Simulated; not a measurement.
**Energy of C along a shift of atoms along one path**

System: C (Cm, 8 atoms in the cell).
Method: DFT r2SCAN, scalar-relativistic, plane waves, PAW, no spin polarisation.

The 6 runs differ only in the geometry, by a shift of atoms along one path in a fixed cell. The shift s is measured from run 4: C5 moves along the Cartesian direction (0.00, −0.94, −0.33). The structure derives from an entry of the Crystallography Open Database.

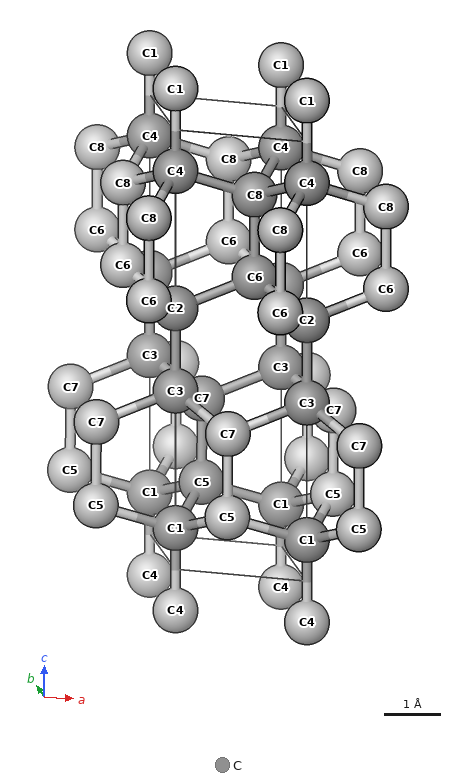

Figure 1. The structure of run 4 (ball-and-stick view of the cell of the calculation, seen slightly off an axis; neighbours outside the cell are drawn fainter; atoms are numbered from 1 in the order of the input). An atom can appear more than once, as a periodic image.

**Input of run 4**
```yaml
crystal:
  lattice:
    - [2.5220988435, 0.0, 0.0]
    - [-1.2610494217, 2.1842016693, 0.0]
    - [0.0, 0.0, 8.2371]
  atoms:
    - { symbol: C, position: [0.0, 0.0, 0.09375] }
    - { symbol: C, position: [0.0, 0.0, 0.59375] }
    - { symbol: C, position: [0.0, 0.0, 0.40625] }
    - { symbol: C, position: [0.0, 0.0, 0.90625] }
    - { symbol: C, position: [0.3261463692, 0.6522927384, 0.1549024442] }
    - { symbol: C, position: [0.6666666667, 0.3333333333, 0.65625] }
    - { symbol: C, position: [0.3333333333, 0.6666666667, 0.34375] }
    - { symbol: C, position: [0.6666666667, 0.3333333333, 0.84375] }
basis:
  ecutwfc: 500
kpoints:
  mp_grid: { grid: [12, 12, 4] }
hamiltonian:
  xc: r2scan
scf:
  occupations: { method: gaussian, width: 0.05 }
output:
  forces: true
  stress: true
  eigenvalues: true
```

Command:
```bash
dft run input.yaml --threads 2 --pin off --max-ram 5120MiB --backend cpu --events-out ev --progress --plain --runs-dir out
```

Run 5 differs from it as follows:
```diff
-    - { symbol: C, position: [0.3261463692, 0.6522927384, 0.1549024442] }
+    - { symbol: C, position: [0.3189378226, 0.6378756451, 0.1535508417] }
```

**Results, with one run withheld**

| run | shift s of C5 (Å) | free energy per atom, from the lowest run given (meV) | pressure (GPa) | gap on the mesh (eV) | force along the path (eV/Å) |
| --- | --- | --- | --- | --- | --- |
| 1 | −0.2333 | 77.71 | 0.83 | 2.36 | 5.475 |
| 2 | −0.1666 | 36.87 | −0.53 | 3.48 | 4.231 |
| 3 | −0.1000 | 8.69 | −1.52 | 4.17 | 2.449 |
| 4 | 0.0000 | 0.00 | −1.83 | 4.54 | −1.271 |
| 5 | 0.0334 | ? | ? | ? | ? |
| 6 | 0.0667 | 23.59 | −0.90 | 4.20 | −4.492 |

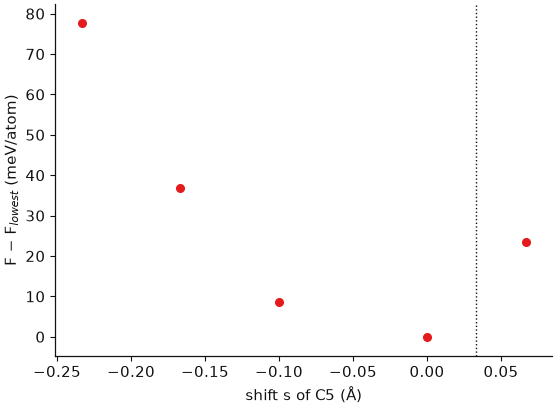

Figure 2. Free energy per atom of the runs given; the dotted line marks run 5.

Fit the runs given and predict run 5.

A cubic polynomial in the coordinate, fitted to the 5 runs given, misses them by at most 0.03 meV per atom. With x = s + 0.0866, it reads F = 4.9116 − 253.18 x + 2042.7 x² + 2631.9 x³ (meV per atom). At run 5 it gives 8.49 meV per atom, and the run itself gives 8.46. The slope of the fit gives a force −dF/ds of −2.806 eV/Å along the path (summed over the atoms that move), and the printed forces give −2.806 eV/Å. The fit has its minimum at s = −0.0307 Å. The gap on the mesh lies between 2.36 eV (run 1) and 4.54 eV (run 4); run 5 has 4.40 eV. These are gaps of this functional on this mesh, which can miss the band edges; they aren't the measured gap.

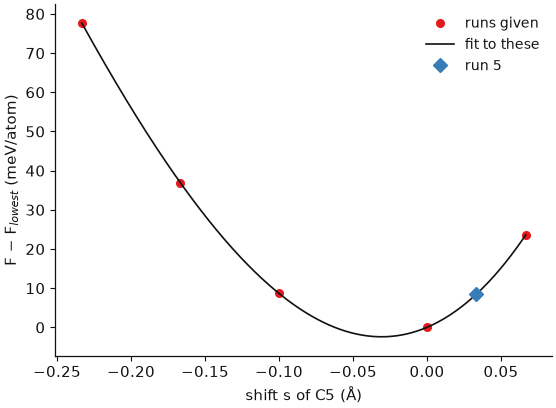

Figure 3. The fit and the withheld run.

**Output, shortened to warnings, some set-up lines, iterations and results (run 5)**
```
Basis set: ecut = 500 eV, 1153 PW (Γ), exchange–correlation on 80×80×256 points (64 copies of the dense FFT grid, shifted against one another)
Symmetry: 2 space group operations
k-points: 164 of 576 (time reversal used)
Initial density: superposition of atomic densities (neutral atoms: chi_scale 0, normalization atom), corrected by the library's trained network
[...]
SCF iter   1: F=—  HF=-2012.028526 eV  |F-HF|=—  |Δ(HF+E_count)|=         —  Δρ=9.45e-3  dr2=1.35e-2  dr2_τ=1.52e0  ethr=1.77e-3  ⟨swp⟩=5.7  Hψ=19662  notcnv=0  defer=74
SCF iter   2: F=—  HF=-2012.252831 eV  |F-HF|=—  |Δ(HF+E_count)|=   2.24e-1  Δρ=5.80e-3  dr2=4.64e-3  dr2_τ=2.59e-4  ethr=4.23e-5  ⟨swp⟩=2.0  Hψ=8780  notcnv=0  defer=410
SCF iter   3: F=—  HF=-2012.254397 eV  |F-HF|=—  |Δ(HF+E_count)|=   1.57e-3  Δρ=1.86e-3  dr2=5.78e-3  dr2_τ=1.79e-4  ethr=1.45e-5  ⟨swp⟩=2.2  Hψ=6857  notcnv=0  defer=246
SCF iter   4: F=—  HF=-2012.253013 eV  |F-HF|=—  |Δ(HF+E_count)|=   1.38e-3  Δρ=6.13e-4  dr2=3.41e-4  dr2_τ=1.71e-5  ethr=1.45e-5  ⟨swp⟩=2.0  Hψ=5993  notcnv=0  defer=246
SCF iter   5: F=—  HF=-2012.252948 eV  |F-HF|=—  |Δ(HF+E_count)|=   6.50e-5  Δρ=1.87e-4  dr2=1.21e-5  dr2_τ=1.65e-6  ethr=1.06e-6  ⟨swp⟩=2.1  Hψ=4750  notcnv=0  defer=246
SCF iter   6: F=—  HF=-2012.252946 eV  |F-HF|=—  |Δ(HF+E_count)|=   1.99e-6  Δρ=6.48e-5  dr2=7.07e-7  dr2_τ=1.05e-7  ethr=3.78e-8  ⟨swp⟩=2.3  Hψ=5781  notcnv=0  defer=246
SCF iter   7: F=-2012.252947 eV  HF=-2012.252947 eV  |F-HF|=3.62e-9  |Δ(HF+E_count)|=   4.81e-7  Δρ=1.63e-5  dr2=5.77e-8  dr2_τ=4.66e-9  ethr=3.13e-10  ⟨swp⟩=9.5  Hψ=17925  …
SCF 1 converged in 7 iterations: F = -2012.252947 eV  dr2 = 5.77e-8
SCF converged after 7 iterations
Free energy (F): -2012.252947 eV
Harris-Foulkes:  -2012.252947 eV  (|F-HF|=3.62e-9)
Internal energy: -2012.252947 eV  (E = F + TS)
E sigma→0 (E₀):  -2012.252947 eV
Fermi energy:    15.800788 eV
--- Per-component energies (eV) ---
  E_band       = 120.969214
  E_kinetic    = 736.656401
  E_local      = -486.922998  (includes V_loc(G=0)·N_el)
  E_nonlocal   = 210.227603
  E_hartree    = 107.744622
  E_xc         = -383.488885
  E_vxc        = -529.933728  (∫ρ·V_xc dr)
  E_paw        = -805.731970  (= ΣΔE_a)
  E_vpaw       = -52.518162  (= ΣTr[D̂ρ^β])
  E_aug_tail   = 0.000034  (compensation charges beyond the density's cutoff)
  E_vtau       = 27.970885  (kinetic-family band-sum trace: ∫τ·v_τ [+ j·A + Jᵃ·Aᵃ] dr)
  E_ewald      = -1390.539565
  E_core_change = -0.198190  (= ΣΔE_core)
  E_smearing   = -0.000000  (= −TS)
  E_closure    = -0.000000  (closes the sum)
  Σ components = -2012.252947   (vs F -2012.252947, Δ=0.00e0)
--- Forces (eV/Å), atoms counted from 1 ---
  atom   1  C     -0.00000000    -2.20395215    -1.04141455
  atom   2  C     -0.00000000    -0.04802623    -0.34836441
  atom   3  C      0.00000000     0.00466685     0.22626986
  atom   4  C     -0.00000000    -0.02914712     0.23601589
  atom   5  C      0.00000000     2.65955928     0.89584441
  atom   6  C      0.00000000     0.00273448    -0.33395636
  atom   7  C     -0.00000000    -0.40909410     0.05515641
  atom   8  C      0.00000000     0.02324461     0.31046038
  max |Σ_I F_I| component: 1.44e-5 eV/Å
--- Stress (GPa, compression-positive) ---
       -6.480738       0.000000       0.000000
        0.000000      -4.747247       0.895110
        0.000000       0.895110       6.728901
  P = ⅓ Tr σ = -1.4997 GPa (-14.997 kbar)
```

Run times: 6 timed runs behind this (r2SCAN single point; inputs of 8 atoms) took 27 to 34 s of wall time each (median 30 s), on 2 threads of Intel Xeon at 2.5 GHz (Skylake/Cascade Lake). The hosts were shared, so the times are rough. The program was a development build.
